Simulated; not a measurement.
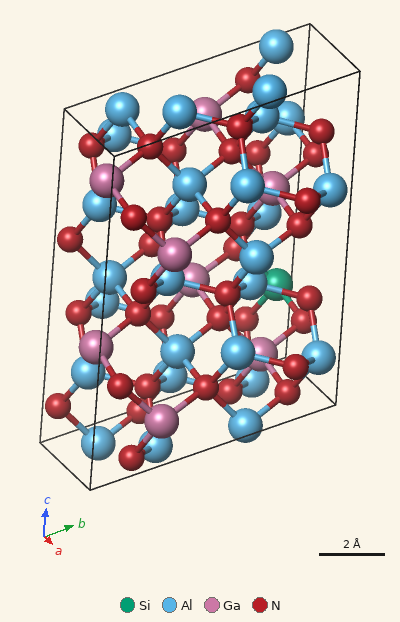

The starting structure (ball-and-stick view of the cell of the calculation, seen slightly off an axis). An atom can appear more than once, as a periodic image.

Geometry relaxation of Al₂₃Ga₈SiN₃₂ (part 1 of 4)

System: Al₂₃Ga₈SiN₃₂ (defect cell, 64 atoms in the cell).
Method: DFT PBE, scalar-relativistic, plane waves, PAW, spin-polarised.

The structure derives from a Materials Project entry.

Log:
```
settings of this run that can trade accuracy for cost: output.eigenvalues: false. Do not mix this run's numbers with those of runs without the same settings; the input reference describes each key
Engine: dft, x86_64-unknown-linux-gnu
Pseudopotentials: kind: paw
Pseudopotential: Si, paw, valence charge 4, recommended cutoff 420 eV (normal), Si.paw
Pseudopotential: Al, paw, valence charge 3, recommended cutoff 420 eV (normal), Al.paw
Pseudopotential: Ga, paw, valence charge 13, recommended cutoff 420 eV (normal), Ga.paw
Pseudopotential: N, paw, valence charge 5, recommended cutoff 420 eV (normal), N.paw
Functional definition: PBE
  parameter kappa = 0.804
  parameter beta = 0.06672455060314922
  exchange = pbe_x(kappa = kappa, mu = beta*pi^2/3)
  correlation = pbe_c(beta = beta)
Crystal: 64 atoms, lattice volume = 681.591 Å³
Basis set: ecut = 420 eV, 13323 PW (Γ), exchange–correlation on 108×108×160 points (8 copies of the dense FFT grid, shifted against one another)
Bands: 234, of which v1, the nominal top of the filled ones, is band 169 counted from 1 (168 counted from 0)
Symmetry: 1 space group operations
Space group: P1 (ITA 1), of the structure as read, at distance tolerance 8.8e-5 Å
Magnetic group: BNS 1.1 (UNI 1), of the structure as read, at distance tolerance 8.8e-5 Å
k-points: 4
Non-local potential: Si, projectors of the file, l = 0: 2, l = 1: 2, l = 2: 2
Non-local potential: Al, projectors of the file, l = 0: 2, l = 1: 2, l = 2: 1
Non-local potential: Ga, projectors of the file, l = 0: 2, l = 1: 2, l = 2: 3, l = 3: 1
Non-local potential: N, projectors of the file, l = 0: 2, l = 1: 2, l = 2: 1
PAW form: soft (Blöchl's): semilocal exchange-correlation on the pseudo side does not see the compensation charge
PAW one-centre angular grid: Si, 110 points (default); XC on 64 Gauss nodes
PAW one-centre angular grid: Al, 110 points (default); XC on 64 Gauss nodes
PAW one-centre angular grid: Ga, 590 points (default); XC on 64 Gauss nodes
PAW one-centre angular grid: N, 110 points (default); XC on 64 Gauss nodes
Initial density: superposition of atomic densities (chi_scale 0.1, normalization cell, long waves kept (reshape's long-wave potential 0.15 eV rms))
Starting moments: Σ|m| = 2.5 μB on 5 of 64 sites
Initial wavefunctions: pseudopotential atomic-orbital guess
Functional: x = pbe(κ = 0.804, μ = 0.2195149727645171), c = pbe(β = 0.06672455060314922)
SCF iter   1: F=—  HF=-55658.526942 eV  |F-HF|=—  |Δ(HF+E_count)|=         —  Δρ=6.79e-2 (↑6.48e-2 ↓6.79e-2)  dr2=1.33e2  dr2_m=4.62e-1  M=0.417 μB ∫|m|=0.619 μB  β_m=0.30  ethr=3.10e-3  ⟨swp⟩=5.8  Hψ=7612  notcnv=0  defer=97
preconditioner: auto → Kerker (q_TF=auto, 2.426 Å⁻¹)  [metal: Δε(μ)=0.032 eV  Ē_g=15.906 eV  σ=0.050 eV  W_gap=0.35  n_scr=170 (ndim 8)  ℏωp=26.1 eV  f_vac=0.000  D(μ)=11.01/eV (n_scr^D=64)]
spin=Collinear: Kerker preconditioning applied to the charge; magnetization (m = ρ↑ − ρ↓) channel mixes plain (no charge-response kernel on spin).
SCF iter   2: F=—  HF=-55632.844168 eV  |F-HF|=—  |Δ(HF+E_count)|=    2.57e1  Δρ=3.97e-2 (↑3.79e-2 ↓3.97e-2)  dr2=4.69e1  dr2_m=2.42e-1  M=0.388 μB ∫|m|=0.529 μB  β_m=0.30  ethr=3.10e-3  ⟨swp⟩=2.0  Hψ=3525  notcnv=0  defer=467
SCF iter   3: F=—  HF=-55620.432690 eV  |F-HF|=—  |Δ(HF+E_count)|=    1.24e1  Δρ=1.83e-2 (↑1.83e-2 ↓1.76e-2)  dr2=5.50e0  dr2_m=1.33e-1  M=0.320 μB ∫|m|=0.423 μB  β_m=0.30  ethr=3.10e-3  ⟨swp⟩=4.6  Hψ=4004  notcnv=0  defer=463
SCF iter   4: F=—  HF=-55619.548904 eV  |F-HF|=—  |Δ(HF+E_count)|=   8.84e-1  Δρ=4.98e-3 (↑4.98e-3 ↓4.44e-3)  dr2=5.10e-1  dr2_m=6.82e-2  M=0.361 μB ∫|m|=0.428 μB  β_m=0.30  ethr=1.63e-3  ⟨swp⟩=3.1  Hψ=1865  notcnv=0  defer=463
SCF iter   5: F=—  HF=-55619.599498 eV  |F-HF|=—  |Δ(HF+E_count)|=   5.06e-2  Δρ=3.85e-3 (↑3.85e-3 ↓3.82e-3)  dr2=2.78e-1  dr2_m=3.76e-2  M=0.359 μB ∫|m|=0.410 μB  β_m=0.30  ethr=1.51e-4  ⟨swp⟩=2.6  Hψ=1768  notcnv=0  defer=459
SCF iter   6: F=—  HF=-55619.614704 eV  |F-HF|=—  |Δ(HF+E_count)|=   1.52e-2  Δρ=2.08e-3 (↑2.08e-3 ↓1.98e-3)  dr2=5.27e-2  dr2_m=2.11e-2  M=0.348 μB ∫|m|=0.388 μB  β_m=0.30  ethr=8.23e-5  ⟨swp⟩=3.2  Hψ=2399  notcnv=0  defer=459
SCF iter   7: F=—  HF=-55619.611062 eV  |F-HF|=—  |Δ(HF+E_count)|=   3.64e-3  Δρ=1.60e-3 (↑1.53e-3 ↓1.60e-3)  dr2=3.20e-2  dr2_m=1.20e-2  M=0.345 μB ∫|m|=0.379 μB  β_m=0.30  ethr=1.57e-5  ⟨swp⟩=3.0  Hψ=3478  notcnv=0  defer=459
Mixer restart at iter 7: flushing history
spin-set hold released at iteration 7 (site moments contracting): the magnetisation degrees of freedom join the quasi-Newton model from the next iteration; the mixer history was flushed
SCF iter   8: F=—  HF=-55619.613419 eV  |F-HF|=—  |Δ(HF+E_count)|=   2.36e-3  Δρ=1.21e-3 (↑1.20e-3 ↓1.21e-3)  dr2=2.58e-2  dr2_m=7.02e-3  M=0.338 μB ∫|m|=0.367 μB  β_m=0.65  ethr=9.51e-6  ⟨swp⟩=1.0  Hψ=1413  notcnv=0  defer=459
SCF iter   9: F=—  HF=-55619.614938 eV  |F-HF|=—  |Δ(HF+E_count)|=   1.52e-3  Δρ=1.96e-4 (↑1.41e-4 ↓1.96e-4)  dr2=8.13e-3  dr2_m=2.52e-5  M=0.319 μB ∫|m|=0.340 μB  β_m=0.81  ethr=7.65e-6  ⟨swp⟩=2.0  Hψ=2694  notcnv=0  defer=459
SCF iter  10: F=—  HF=-55619.613940 eV  |F-HF|=—  |Δ(HF+E_count)|=   9.98e-4  Δρ=1.64e-4 (↑1.20e-4 ↓1.64e-4)  dr2=3.35e-3  dr2_m=2.71e-5  M=0.329 μB ∫|m|=0.351 μB  β_m=0.78  ethr=2.41e-6  ⟨swp⟩=2.0  Hψ=2054  notcnv=0  defer=453
SCF iter  11: F=—  HF=-55619.613284 eV  |F-HF|=—  |Δ(HF+E_count)|=   6.57e-4  Δρ=1.08e-4 (↑9.76e-5 ↓1.08e-4)  dr2=5.69e-4  dr2_m=2.95e-5  M=0.348 μB ∫|m|=0.371 μB  β_m=0.72  ethr=9.93e-7  ⟨swp⟩=2.1  Hψ=2949  notcnv=0  defer=453
SCF iter  12: F=—  HF=-55619.613169 eV  |F-HF|=—  |Δ(HF+E_count)|=   1.14e-4  Δρ=6.31e-5 (↑6.31e-5 ↓5.57e-5)  dr2=1.84e-4  dr2_m=1.54e-5  M=0.360 μB ∫|m|=0.383 μB  β_m=0.78  ethr=1.69e-7  ⟨swp⟩=2.0  Hψ=2734  notcnv=0  defer=453
SCF iter  13: F=—  HF=-55619.613167 eV  |F-HF|=—  |Δ(HF+E_count)|=   1.69e-6  Δρ=2.89e-5 (↑2.72e-5 ↓2.89e-5)  dr2=6.23e-5  dr2_m=2.95e-6  M=0.373 μB ∫|m|=0.397 μB  β_m=0.89  ethr=1.85e-8  ⟨swp⟩=1.6  Hψ=5096  notcnv=0
SCF iter  14: F=—  HF=-55619.613167 eV  |F-HF|=—  |Δ(HF+E_count)|=   3.97e-7  Δρ=1.49e-5 (↑1.49e-5 ↓1.40e-5)  dr2=1.49e-5  dr2_m=6.14e-7  M=0.385 μB ∫|m|=0.410 μB  β_m=0.94  ethr=1.85e-8  ⟨swp⟩=3.0  Hψ=4605  notcnv=0
SCF iter  15: F=-55619.613165 eV  HF=-55619.613168 eV  |F-HF|=2.73e-6  |Δ(HF+E_count)|=   6.84e-7  Δρ=1.01e-5 (↑1.01e-5 ↓7.68e-6)  dr2=3.44e-6  dr2_m=1.10e-7  M=0.392 μB ∫|m|=0.418 μB  ethr=4.41e-9  ⟨swp⟩=3.0  Hψ=4066  notcnv=0
SCF 1 converged in 15 iterations: F = -55619.613165 eV  dr2 = 3.44e-6
  greatest PAW one-centre occupation: 0.995 electrons in one spin orbital (limit 2), on the Ga atom at site 27 (counted from 0), in its partial waves of l = 2
relax step   1: F+E_penalty+E_count = -55619.61316503 eV  Δ(F+E_penalty+E_count) = +0.000e0 eV  max|allowed force component| = 1.911e0 eV/Å  Δτ_max = 0.0000 Å  (15 SCF iters, dr2 threshold 6.25e-5 eV, accepted)
Initial density: handed on by an earlier stage of this run
Starting moments: Σ|m| = 2.5 μB on 5 of 64 sites; this step starts from the density that it was given
Initial wavefunctions: those handed on with the density
iter 1 solved again at ethr=2.89e-5 eV; its pass at ethr=3.10e-3 eV (dr2=9.75e-2 eV) is discarded
SCF iter   1: F=—  HF=-55620.243436 eV  |F-HF|=—  |Δ(HF+E_count)|=         —  Δρ=2.48e-3 (↑2.25e-3 ↓2.48e-3)  dr2=1.03e-1  dr2_m=4.33e-3  M=0.179 μB ∫|m|=0.231 μB  β_m=0.30  ethr=2.89e-5  ⟨swp⟩=1.9  Hψ=5557  notcnv=0  defer=450
preconditioner: auto → Kerker (q_TF=auto, 2.426 Å⁻¹)  [metal: Δε(μ)=0.036 eV  Ē_g=14.788 eV  σ=0.050 eV  W_gap=0.38  n_scr=170 (ndim 8)  ℏωp=26.1 eV  f_vac=0.000  D(μ)=7.93/eV (n_scr^D=32)]
spin=Collinear: Kerker preconditioning applied to the charge; magnetization (m = ρ↑ − ρ↓) channel mixes plain (no charge-response kernel on spin).
SCF iter   2: F=—  HF=-55620.231644 eV  |F-HF|=—  |Δ(HF+E_count)|=   1.18e-2  Δρ=1.73e-3 (↑1.55e-3 ↓1.73e-3)  dr2=5.22e-2  dr2_m=2.52e-3  M=0.158 μB ∫|m|=0.202 μB  β_m=0.61  ethr=2.89e-5  ⟨swp⟩=1.6  Hψ=1427  notcnv=0  defer=450
SCF iter   3: F=—  HF=-55620.222853 eV  |F-HF|=—  |Δ(HF+E_count)|=   8.79e-3  Δρ=3.68e-4 (↑3.68e-4 ↓3.55e-4)  dr2=5.63e-3  dr2_m=1.75e-4  M=0.087 μB ∫|m|=0.110 μB  β_m=0.69  ethr=1.55e-5  ⟨swp⟩=2.0  Hψ=2673  notcnv=0  defer=450
preconditioner: auto → Resta (q_TF=auto, 2.426 Å⁻¹)  ε∞=4.1  [insulator: Δε(μ)=0.061 eV  Ē_g=14.786 eV  σ=0.050 eV  W_gap=0.60  n_scr=170 (ndim 8)  ℏωp=26.1 eV  f_vac=0.000  D(μ)=7.51/eV (n_scr^D=32)  ε∞_Penn≈4.1]
spin=Collinear: Resta preconditioning applied to the charge; magnetization (m = ρ↑ − ρ↓) channel mixes plain (no charge-response kernel on spin).
SCF iter   4: F=—  HF=-55620.222394 eV  |F-HF|=—  |Δ(HF+E_count)|=   4.60e-4  Δρ=1.48e-4 (↑1.35e-4 ↓1.48e-4)  dr2=5.18e-4  dr2_m=1.95e-5  M=0.053 μB ∫|m|=0.066 μB  β_m=0.81  ethr=1.67e-6  ⟨swp⟩=2.0  Hψ=3140  notcnv=0  defer=450
SCF iter   5: F=—  HF=-55620.222469 eV  |F-HF|=—  |Δ(HF+E_count)|=   7.55e-5  Δρ=6.62e-5 (↑6.62e-5 ↓6.57e-5)  dr2=1.16e-4  dr2_m=6.23e-6  M=0.032 μB ∫|m|=0.040 μB  β_m=0.73  ethr=1.54e-7  ⟨swp⟩=2.0  Hψ=2833  notcnv=0  defer=450
iter 6 did not close the SCF: its close was put off for a magnetic moment that had not settled (scf_convergence_deferred on its scf_iter line)
SCF iter   6: F=-55620.222482 eV  HF=-55620.222472 eV  |F-HF|=1.07e-5  |Δ(HF+E_count)|=   2.77e-6  Δρ=3.26e-5 (↑2.67e-5 ↓3.26e-5)  dr2=9.12e-6  dr2_m=3.37e-6  M=0.024 μB ∫|m|=0.030 μB  β_m=0.80  ethr=2.97e-8  ⟨swp⟩=1.6  Hψ=4684  notcnv=0
iter 7 did not close the SCF: its close was put off for a magnetic moment that had not settled (scf_convergence_deferred on its scf_iter line)
SCF iter   7: F=-55620.222503 eV  HF=-55620.222499 eV  |F-HF|=4.25e-6  |Δ(HF+E_count)|=   2.74e-5  Δρ=1.66e-5 (↑1.57e-5 ↓1.66e-5)  dr2=1.36e-6  dr2_m=1.32e-6  M=0.015 μB ∫|m|=0.019 μB  β_m=0.86  ethr=2.71e-9  ⟨swp⟩=1.0  Hψ=4684  notcnv=0
iter 8 did not close the SCF: its close was put off for a magnetic moment that had not settled (scf_convergence_deferred on its scf_iter line)
SCF iter   8: F=-55620.222511 eV  HF=-55620.222510 eV  |F-HF|=1.26e-6  |Δ(HF+E_count)|=   1.09e-5  Δρ=1.05e-5 (↑1.05e-5 ↓1.04e-5)  dr2=6.99e-7  dr2_m=5.00e-7  M=0.009 μB ∫|m|=0.012 μB  β_m=0.87  ethr=4.03e-10  ⟨swp⟩=1.0  Hψ=5407  notcnv=0
SCF iter   9: F=-55620.222515 eV  HF=-55620.222514 eV  |F-HF|=6.51e-7  |Δ(HF+E_count)|=   4.07e-6  Δρ=5.66e-6 (↑5.66e-6 ↓5.54e-6)  dr2=9.41e-8  dr2_m=1.75e-7  M=0.005 μB ∫|m|=0.007 μB  ethr=2.07e-10  ⟨swp⟩=1.0  Hψ=5222  notcnv=0
WARN: the starting moments were not kept: the SCF closed with an absolute magnetisation of 6.7e-3 μB, where they sum to 2.5 μB in size (5 sites). That is at most 0.1 of that sum. Measured as dr2_m measures the in/out step, that magnetisation stands 8.0e-7 eV from none, at or under the dr2_threshold of 1.0e-4 eV: it is no larger than a step whose dr2_m would equal this threshold. The system may hold no moment; this SCF shows only that its start led to no more than that. This SCF took its magnetisation from the state that an earlier stage of the run handed on, and the starting moments (crystal.atoms[].spin, magnetization.per_species, magnetization.initial_magnetization, or on a non-collinear deck that types none of these the spinor_matrix: blocks that start its atoms; where the total moment is fixed, keep their sum and leave initial_magnetization as it is) reach it only through that state. Under a hybrid functional, moments that its semilocal warm-up loses can be held through it (magnetization.spin_locking: {lock_spins: true, release_at_the_exchange_loop: true}, refused in a deck that types no crystal.atoms[].spin or magnetization.per_species, and beside md: or magnetic_configurations:, beside output.atomic_orbital_hamiltonian at one k-point under exchange of full range, and beside output.current_voltage). To try another start, change the starting moments or, where the run itself opened from a saved state (the deck's checkpoint.read, a session's seed or a resume), run it without that state.
SCF 2 converged in 9 iterations: F = -55620.222515 eV  dr2 = 9.41e-8
relax step   2: F+E_penalty+E_count = -55620.22251479 eV  Δ(F+E_penalty+E_count) = -6.093e-1 eV  max|allowed force component| = 1.474e0 eV/Å  Δτ_max = 0.0629 Å  (9 SCF iters, dr2 threshold 1.00e-4 eV, accepted)
SCF iter   1: F=—  HF=-55620.669985 eV  |F-HF|=—  |Δ(HF+E_count)|=         —  Δρ=3.92e-3 (↑3.02e-3 ↓3.92e-3)  dr2=3.09e-1  dr2_m=7.06e-3  M=0.001 μB ∫|m|=0.043 μB  β_m=0.30  ethr=6.13e-4  ⟨swp⟩=4.0  Hψ=4434  notcnv=0  defer=458
preconditioner: auto → Resta (q_TF=auto, 2.426 Å⁻¹)  ε∞=4.1  [insulator: Δε(μ)=0.160 eV  Ē_g=14.777 eV  σ=0.050 eV  W_gap=0.98  n_scr=170 (ndim 8)  ℏωp=26.1 eV  f_vac=0.000  D(μ)=1.14/eV (n_scr^D=0)  ε∞_Penn≈4.1]
spin=Collinear: Resta preconditioning applied to the charge; magnetization (m = ρ↑ − ρ↓) channel mixes plain (no charge-response kernel on spin).
SCF iter   2: F=—  HF=-55620.614381 eV  |F-HF|=—  |Δ(HF+E_count)|=   5.56e-2  Δρ=2.65e-3 (↑2.01e-3 ↓2.65e-3)  dr2=1.28e-1  dr2_m=3.92e-3  M=0.000 μB ∫|m|=0.032 μB  β_m=0.57  ethr=9.18e-5  ⟨swp⟩=1.6  Hψ=2177  notcnv=0  defer=458
SCF iter   3: F=—  HF=-55620.581269 eV  |F-HF|=—  |Δ(HF+E_count)|=   3.31e-2  Δρ=4.14e-4 (↑4.14e-4 ↓4.02e-4)  dr2=2.68e-3  dr2_m=1.99e-4  M=0.000 μB ∫|m|=0.009 μB  β_m=0.58  ethr=3.81e-5  ⟨swp⟩=2.4  Hψ=2767  notcnv=0  defer=458
SCF iter   4: F=—  HF=-55620.582079 eV  |F-HF|=—  |Δ(HF+E_count)|=   8.10e-4  Δρ=1.77e-4 (↑1.77e-4 ↓1.49e-4)  dr2=5.03e-4  dr2_m=3.50e-5  M=0.000 μB ∫|m|=0.004 μB  β_m=0.77  ethr=7.97e-7  ⟨swp⟩=2.0  Hψ=2734  notcnv=0  defer=458
SCF iter   5: F=—  HF=-55620.582188 eV  |F-HF|=—  |Δ(HF+E_count)|=   1.09e-4  Δρ=4.89e-5 (↑4.89e-5 ↓4.81e-5)  dr2=5.78e-5  dr2_m=5.19e-7  M=0.000 μB ∫|m|=0.001 μB  β_m=0.69  ethr=1.49e-7  ⟨swp⟩=2.0  Hψ=2725  notcnv=0  defer=458
SCF iter   6: F=-55620.582178 eV  HF=-55620.582178 eV  |F-HF|=5.29e-7  |Δ(HF+E_count)|=   9.60e-6  Δρ=1.31e-5 (↑1.31e-5 ↓1.26e-5)  dr2=4.37e-6  dr2_m=1.85e-8  M=0.000 μB ∫|m|=0.001 μB  ethr=1.71e-8  ⟨swp⟩=3.0  Hψ=4576  notcnv=0
the starting moments were not kept: the SCF closed with an absolute magnetisation of 5.7e-4 μB, where they sum to 2.5 μB in size (5 sites). That is at most 0.1 of that sum. Measured as dr2_m measures the in/out step, that magnetisation stands 4.2e-9 eV from none, at or under the dr2_threshold of 1.0e-4 eV: it is no larger than a step whose dr2_m would equal this threshold.
SCF 3 converged in 6 iterations: F = -55620.582178 eV  dr2 = 4.37e-6
relax step   3: F+E_penalty+E_count = -55620.58217775 eV  Δ(F+E_penalty+E_count) = -3.597e-1 eV  max|allowed force component| = 2.688e-1 eV/Å  Δτ_max = 0.0973 Å  (6 SCF iters, dr2 threshold 1.00e-4 eV, accepted)
```

Time and hardware: the run behind this (64 atoms in its input) took 56 s on 8 threads of Intel Xeon Platinum 8175M (Skylake/Cascade Lake), with a peak memory of 5.1 GiB. The command was `dft run input.yaml --threads 8 --pin off --max-ram 16384MiB --backend cpu --events-out ev --progress --plain --runs-dir out`. The host was shared with other jobs. The program was a development build.
